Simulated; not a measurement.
# WSe2: a failed or faulty run and its cure

System: WSe2 (P3m1, 3 atoms in the cell, total charge +6).
Method of run A: DFT, r2SCAN, plane waves, PAW, no spin polarisation.

The structure derives from a Materials Project entry. Some settings of this run were made unusual or wrong on purpose. Text and figures count atoms from 1; the logs count them from 0 in places.

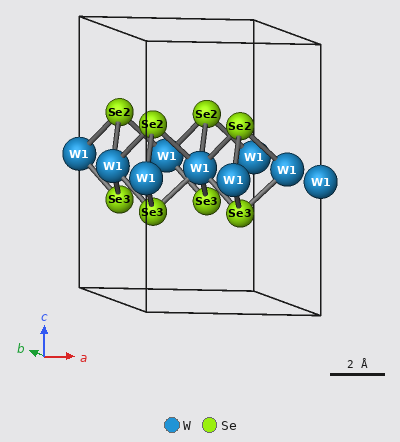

**Figure 1.** The structure as given in the input (ball-and-stick view of the 2 × 2 repeat of the cell, with the vacuum cut short, seen slightly off an axis; atoms are numbered from 1 in the order of the input). Near neighbours in the crystal (not all of them lie inside the picture): W has 6 Se at 2.47 to 2.60 Å; Se has 3 W at 2.47 to 2.60 Å.

### Input, run A
```yaml
crystal:
  lattice:
    - [3.314363606, 0.0, 0.0]
    - [-1.657181803, 2.8703230802, 0.0]
    - [0.0, 0.0, 16.6586759938]
  atoms:
    - { symbol: W, position: [0.0, 0.0, -0.006002878] }
    - { symbol: Se, position: [0.3333333333, 0.6666666667, 0.0997031696] }
    - { symbol: Se, position: [0.3333333333, 0.6666666667, 0.9002968304] }
basis:
  ecutwfc: 500
kpoints:
  mp_grid: { grid: [12, 12, 2] }
hamiltonian:
  xc: r2scan
scf:
  occupations: { method: gaussian, width: 0.05 }
  max_iter: 100
output:
  forces: true
  eigenvalues: true
  stress: true
total_charge: 6
```

Launched with:
```bash
dft run input.yaml --threads 1 --pin off --max-ram 2560MiB --backend cpu --events-out ev --progress --plain --runs-dir out
```

Hardware: 1 thread of Intel Xeon @ 2.50GHz (Skylake/Cascade Lake), 189 GiB of memory available, shared host.

### Output, shortened to warnings, some set-up lines, iterations and results (run A)
```
Basis set: ecut = 500 eV, 3961 PW (Γ), exchange–correlation on 100×100×500 points (64 copies of the dense FFT grid, shifted against one another)
Symmetry: 6 space group operations
k-points: 38 of 288 (time reversal used)
Initial density: superposition of atomic densities (neutral atoms scaled as one to the charged cell's electrons: chi_scale 0, normalization atom), corrected by the library's trained network
[...]
SCF iter   1: F=—  HF=-21283.876404 eV  |F-HF|=—  |Δ(HF+E_count)|=         —  Δρ=3.21e-1  dr2=2.64e2  dr2_τ=8.81e0  ethr=1.77e-3  ⟨swp⟩=32.4  Hψ=16262  notcnv=0
SCF iter   2: F=—  HF=-21245.564237 eV  |F-HF|=—  |Δ(HF+E_count)|=    3.83e1  Δρ=2.49e-1  dr2=2.57e2  dr2_τ=4.82e1  ethr=1.77e-3  ⟨swp⟩=14.3  Hψ=7441  notcnv=0  defer=111
SCF iter   3: F=—  HF=-21189.383084 eV  |F-HF|=—  |Δ(HF+E_count)|=    5.62e1  Δρ=7.24e-2  dr2=1.16e1  dr2_τ=1.26e0  ethr=1.77e-3  ⟨swp⟩=16.2  Hψ=7784  notcnv=0  defer=105
SCF iter   4: F=—  HF=-21185.516481 eV  |F-HF|=—  |Δ(HF+E_count)|=    3.87e0  Δρ=3.25e-2  dr2=2.42e0  dr2_τ=3.43e-2  ethr=1.77e-3  ⟨swp⟩=9.9  Hψ=4188  notcnv=0  defer=94
SCF iter   5: F=—  HF=-21185.417557 eV  |F-HF|=—  |Δ(HF+E_count)|=   9.89e-2  Δρ=1.96e-2  dr2=3.92e0  dr2_τ=5.43e-2  ethr=1.77e-3  ⟨swp⟩=9.9  Hψ=4235  notcnv=0  defer=103
SCF iter   6: F=—  HF=-21185.085210 eV  |F-HF|=—  |Δ(HF+E_count)|=   3.32e-1  Δρ=8.34e-3  dr2=2.13e-1  dr2_τ=6.13e-3  ethr=1.77e-3  ⟨swp⟩=9.5  Hψ=2932  notcnv=0  defer=51
SCF iter   7: F=—  HF=-21185.140436 eV  |F-HF|=—  |Δ(HF+E_count)|=   5.52e-2  Δρ=3.52e-3  dr2=4.75e-2  dr2_τ=1.29e-3  ethr=5.33e-4  ⟨swp⟩=8.5  Hψ=3237  notcnv=0  defer=71
SCF iter   8: F=—  HF=-21185.135241 eV  |F-HF|=—  |Δ(HF+E_count)|=   5.20e-3  Δρ=1.37e-3  dr2=5.89e-3  dr2_τ=1.26e-4  ethr=1.19e-4  ⟨swp⟩=7.2  Hψ=2773  notcnv=0  defer=26
SCF iter   9: F=—  HF=-21185.134406 eV  |F-HF|=—  |Δ(HF+E_count)|=   8.35e-4  Δρ=2.07e-4  dr2=7.16e-5  dr2_τ=1.81e-5  ethr=1.47e-5  ⟨swp⟩=6.8  Hψ=3162  notcnv=0  defer=9
SCF iter  10: F=—  HF=-21185.134363 eV  |F-HF|=—  |Δ(HF+E_count)|=   4.31e-5  Δρ=4.27e-5  dr2=2.11e-6  dr2_τ=1.49e-7  ethr=1.79e-7  ⟨swp⟩=7.5  Hψ=3565  notcnv=0  defer=7
SCF iter  11: F=—  HF=-21185.134365 eV  |F-HF|=—  |Δ(HF+E_count)|=   2.18e-6  Δρ=9.33e-6  dr2=1.97e-7  dr2_τ=8.84e-9  ethr=5.27e-9  ⟨swp⟩=7.3  Hψ=3371  notcnv=0  defer=6
SCF iter  12: F=-21185.134366 eV  HF=-21185.134366 eV  |F-HF|=2.92e-8  |Δ(HF+E_count)|=   1.81e-7  Δρ=4.14e-6  dr2=4.86e-8  dr2_τ=4.33e-9  ethr=2.50e-10  ⟨swp⟩=34.6  Hψ=13201 …
SCF 1 converged in 12 iterations: F = -21185.134366 eV  dr2 = 4.86e-8
SCF converged after 12 iterations
Free energy (F): -21185.134366 eV
Harris-Foulkes:  -21185.134366 eV  (|F-HF|=2.92e-8)
Internal energy: -21185.130142 eV  (E = F + TS)
E sigma→0 (E₀):  -21185.132254 eV
Entropy (-TS):   -0.004224 eV (-1.408 meV/atom)
Fermi energy:    -61.942880 eV
--- Per-component energies (eV) ---
  E_band       = -3899.954379
  E_kinetic    = 586.145095
  E_local      = -29263.664090  (includes V_loc(G=0)·N_el)
  E_nonlocal   = -1162.526383
  E_hartree    = 13031.846114
  E_xc         = -373.051352
  E_vxc        = -370.100539  (∫ρ·V_xc dr)
  E_paw        = -12470.699063  (= ΣΔE_a)
  E_vpaw       = 227.521993  (= ΣTr[D̂ρ^β])
  E_aug_tail   = -0.000482  (compensation charges beyond the density's cutoff)
  E_vtau       = 18.985021  (kinetic-family band-sum trace: ∫τ·v_τ [+ j·A + Jᵃ·Aᵃ] dr)
  E_ewald      = 8470.937510
  E_core_change = -4.117489  (= ΣΔE_core)
  E_smearing   = -0.004224  (= −TS)
  E_closure    = 0.000000  (closes the sum)
  E_deformation_potential = 43.547713  (in the stress; not in F)
  Σ components = -21185.134366   (vs F -21185.134366, Δ=0.00e0)
--- Forces (eV/Å), atoms counted from 1 ---
  atom   1  W      0.00000000     0.00000000     0.84697883
  atom   2  Se     0.00000000     0.00000000    45.77379277
  atom   3  Se    -0.00000000     0.00000000   -46.62062348
  max |Σ_I F_I| component: 1.48e-4 eV/Å
--- Stress (GPa, compression-positive) ---
      156.227994       0.000000      -0.000000
        0.000000     156.227994      -0.000000
       -0.000000      -0.000000    -233.085673
  P = ⅓ Tr σ = 26.4568 GPa (264.568 kbar)
```

**Diagnose this run and give a change of the input that cures it.**

A setting was made wrong on purpose: a charge that the system can't hold (`total_charge`). So large a charge makes the cell unphysical, and its energy depends on the uniform background. The run converged all the same; its numbers are those of the faulty input and shouldn't be used.

A run of the same system that converges differs from this input as follows (lines with − go, lines with + come):
```diff
-  max_iter: 100
-total_charge: 6
```

### Output, shortened to warnings, some set-up lines, iterations and results (run B)
```
Basis set: ecut = 500 eV, 3961 PW (Γ), exchange–correlation on 100×100×500 points (64 copies of the dense FFT grid, shifted against one another)
Symmetry: 6 space group operations
k-points: 38 of 288 (time reversal used)
Initial density: superposition of atomic densities (neutral atoms: chi_scale 0, normalization atom), corrected by the library's trained network
[...]
SCF iter   1: F=—  HF=-21355.130132 eV  |F-HF|=—  |Δ(HF+E_count)|=         —  Δρ=3.61e-3  dr2=1.26e-2  dr2_τ=4.53e-2  ethr=1.77e-3  ⟨swp⟩=8.4  Hψ=5099  notcnv=0
SCF iter   2: F=—  HF=-21355.192357 eV  |F-HF|=—  |Δ(HF+E_count)|=   6.22e-2  Δρ=2.59e-3  dr2=1.79e-2  dr2_τ=1.30e-3  ethr=2.75e-5  ⟨swp⟩=3.0  Hψ=2696  notcnv=0  defer=38
SCF iter   3: F=—  HF=-21355.194779 eV  |F-HF|=—  |Δ(HF+E_count)|=   2.42e-3  Δρ=2.23e-3  dr2=2.00e-2  dr2_τ=7.35e-4  ethr=2.75e-5  ⟨swp⟩=2.0  Hψ=1447  notcnv=0  defer=38
SCF iter   4: F=—  HF=-21355.194600 eV  |F-HF|=—  |Δ(HF+E_count)|=   1.79e-4  Δρ=8.19e-4  dr2=2.81e-3  dr2_τ=7.00e-5  ethr=2.75e-5  ⟨swp⟩=2.0  Hψ=1430  notcnv=0  defer=38
SCF iter   5: F=—  HF=-21355.194807 eV  |F-HF|=—  |Δ(HF+E_count)|=   2.07e-4  Δρ=4.97e-4  dr2=3.55e-4  dr2_τ=2.74e-5  ethr=6.11e-6  ⟨swp⟩=2.1  Hψ=1279  notcnv=0
SCF iter   6: F=—  HF=-21355.195044 eV  |F-HF|=—  |Δ(HF+E_count)|=   2.38e-4  Δρ=2.17e-4  dr2=4.02e-5  dr2_τ=2.03e-6  ethr=7.72e-7  ⟨swp⟩=2.1  Hψ=1370  notcnv=0
SCF iter   7: F=—  HF=-21355.195118 eV  |F-HF|=—  |Δ(HF+E_count)|=   7.40e-5  Δρ=5.07e-5  dr2=2.43e-6  dr2_τ=1.23e-7  ethr=8.73e-8  ⟨swp⟩=2.4  Hψ=1562  notcnv=0
SCF iter   8: F=-21355.195123 eV  HF=-21355.195121 eV  |F-HF|=1.99e-6  |Δ(HF+E_count)|=   2.66e-6  Δρ=8.73e-6  dr2=5.33e-8  dr2_τ=1.45e-8  ethr=2.17e-10  ⟨swp⟩=6.4  Hψ=5989  …
SCF 1 converged in 8 iterations: F = -21355.195123 eV  dr2 = 5.33e-8
SCF converged after 8 iterations
Free energy (F): -21355.195123 eV
Harris-Foulkes:  -21355.195121 eV  (|F-HF|=1.99e-6)
Internal energy: -21355.195123 eV  (E = F + TS)
E sigma→0 (E₀):  -21355.195123 eV
Fermi energy:    2.260567 eV
--- Per-component energies (eV) ---
  E_band       = -1387.167000
  E_kinetic    = 690.106544
  E_local      = -32147.622217  (includes V_loc(G=0)·N_el)
  E_nonlocal   = -1188.238442
  E_hartree    = 15713.704302
  E_xc         = -446.200059
  E_vxc        = -472.408041  (∫ρ·V_xc dr)
  E_paw        = -12443.764798  (= ΣΔE_a)
  E_vpaw       = 279.565915  (= ΣTr[D̂ρ^β])
  E_aug_tail   = -0.000474  (compensation charges beyond the density's cutoff)
  E_vtau       = 24.021301  (kinetic-family band-sum trace: ∫τ·v_τ [+ j·A + Jᵃ·Aᵃ] dr)
  E_ewald      = 8470.937510
  E_core_change = -4.117489  (= ΣΔE_core)
  E_smearing   = -0.000000  (= −TS)
  E_closure    = -0.000000  (closes the sum)
  Σ components = -21355.195123   (vs F -21355.195123, Δ=0.00e0)
--- Forces (eV/Å), atoms counted from 1 ---
  atom   1  W      0.00000000    -0.00000000     2.96036542
  atom   2  Se    -0.00000000     0.00000000    -1.31200015
  atom   3  Se    -0.00000000     0.00000000    -1.64832829
  max |Σ_I F_I| component: 3.70e-5 eV/Å
--- Stress (GPa, compression-positive) ---
        0.354158       0.000000      -0.000000
        0.000000       0.354158       0.000000
       -0.000000       0.000000       0.265312
  P = ⅓ Tr σ = 0.3245 GPa (3.245 kbar)
```

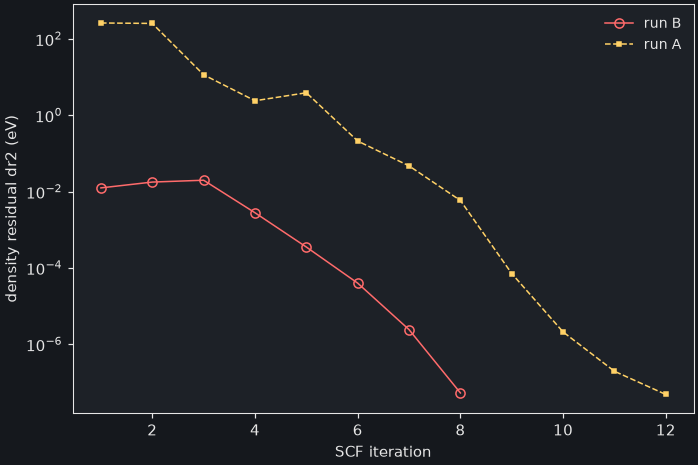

**Figure 2.** Convergence of the two runs: density residual dr2 against the SCF iteration. Run B takes 8 iterations in all, and run A takes 12.

### The two runs side by side

```csv
quantity,run A,run B
outcome,converged,converged
free energy per atom (eV),−7061.7115,−7118.3984
"energy per atom, smearing taken to zero (eV)",−7061.7108,−7118.3984
gap on the mesh (eV),0.00,1.65
pressure (GPa),26.46,0.32
largest force (eV/Å),46.621,2.960
SCF iterations,12,8
irreducible k-points,38,38
plane waves at Γ,3961,3961
wall time (shared host),2.3 min,65 s
```

The total energies belong to different systems, so their difference says nothing on which is more stable or more accurate. A gap of 1.65 eV opens on the mesh, where run A has none. The pressure goes from 26.46 to 0.32 GPa. The largest force goes from 46.621 to 2.960 eV/Å. A charged cell is computed with a uniform neutralising background, so its energy and pressure depend on the cell and aren't those of a real crystal. The SCF takes 8 iterations against 12. On the same kind of shared host run B took about 0.47 times as long.

Notes on run B: Spin–orbit coupling is left out, which matters for W.
